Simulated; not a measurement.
System: SnO, space group P4/nmm (No. 129).

Structure:
```xyz
8
Lattice="0.0000 0.0000 -3.8067 -3.8093 0.0000 0.0000 0.0000 9.8729 0.0000" Properties=species:S:1:pos:R:3 pbc="T T T"
Sn    0.0000    8.5518   -2.3792
Sn    0.0000    3.6153   -2.3792
Sn   -1.9046    1.3212   -0.4758
Sn   -1.9046    6.2576   -0.4758
O     0.0000    2.4676   -0.4758
O     0.0000    7.4041   -0.4758
O    -1.9046    7.4053   -2.3792
O    -1.9046    2.4689   -2.3792
```

Calculation: rigid slide of a crystal across a plane by tilting cell vector c, one fault a cell, unrelaxed, by plane-wave density functional theory with PAW datasets, free energies less that of the undisturbed cell; scalar-relativistic. Level: r2SCAN, no spin polarisation.

- wave cutoff: 500 eV
- k mesh: 9×9×4
- occupations: Gaussian
- smearing width: 0.03 eV
- k shift: (0, 0, 0) (mesh steps)
- start: relaxed
- height of the cut: 0 (fraction of cell vector c)
- slip vector: (1, 0) (multiples of cell vectors a and b)

The points at slip 0.6, 0.7, 0.8 and 0.9 follow from computed ones by symmetry.

Describe the result: the fault energy and shear traction against slip. The slip takes the values 0.0, 0.1, 0.2, 0.3, 0.4, 0.5, 0.6, 0.7, 0.8, 0.9.

The highest fault energy among the points, a lower bound to the barrier to rigid slip along this vector, is 723 mJ/m² at slip 0.5; no local minimum, hence no metastable fault, shows among the points. The shear traction goes from 0.00 GPa at slip 0.0 to −2.16 GPa at 0.9, not monotonically, with a high of 5.66 GPa at 0.3 and a low of −5.66 GPa at 0.7. The spacing at cut is 2.64 Å.

```json
{"slip (fraction of the slip vector)": "0.0", "fault energy (mJ/m²)": "0.0", "shear traction (GPa)": "0.00"}
{"slip (fraction of the slip vector)": "0.1", "fault energy (mJ/m²)": "41.1", "shear traction (GPa)": "2.16"}
{"slip (fraction of the slip vector)": "0.2", "fault energy (mJ/m²)": "163.0", "shear traction (GPa)": "4.20"}
{"slip (fraction of the slip vector)": "0.3", "fault energy (mJ/m²)": "353.7", "shear traction (GPa)": "5.66"}
{"slip (fraction of the slip vector)": "0.4", "fault energy (mJ/m²)": "575.2", "shear traction (GPa)": "5.60"}
{"slip (fraction of the slip vector)": "0.5", "fault energy (mJ/m²)": "722.7", "shear traction (GPa)": "0.00"}
{"slip (fraction of the slip vector)": "0.6", "fault energy (mJ/m²)": "575.2", "shear traction (GPa)": "-5.60"}
{"slip (fraction of the slip vector)": "0.7", "fault energy (mJ/m²)": "353.7", "shear traction (GPa)": "-5.66"}
{"slip (fraction of the slip vector)": "0.8", "fault energy (mJ/m²)": "163.0", "shear traction (GPa)": "-4.20"}
{"slip (fraction of the slip vector)": "0.9", "fault energy (mJ/m²)": "41.1", "shear traction (GPa)": "-2.16"}
```

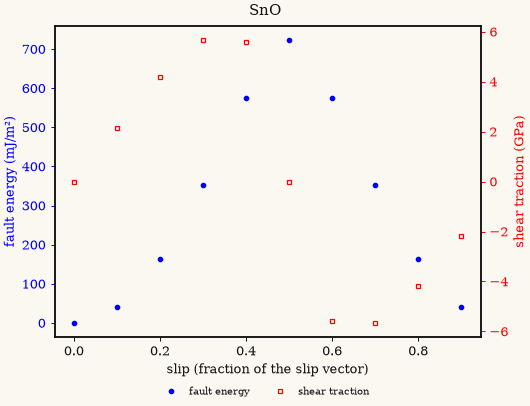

Keep in mind: odd k mesh can miss points on the zone edge.

Cost: 6 of the runs behind this (r2SCAN single point; inputs of 8 atoms) took 9.5 to 15 s of wall time each (median 12 s), on 2 threads of AMD EPYC 9R45 (Zen 5). Launch command: `dft run input.yaml --threads 2 --pin off --max-ram 5120MiB --backend cpu --events-out ev --progress --plain --runs-dir out`. The hosts were shared with other jobs. The program was a development build.
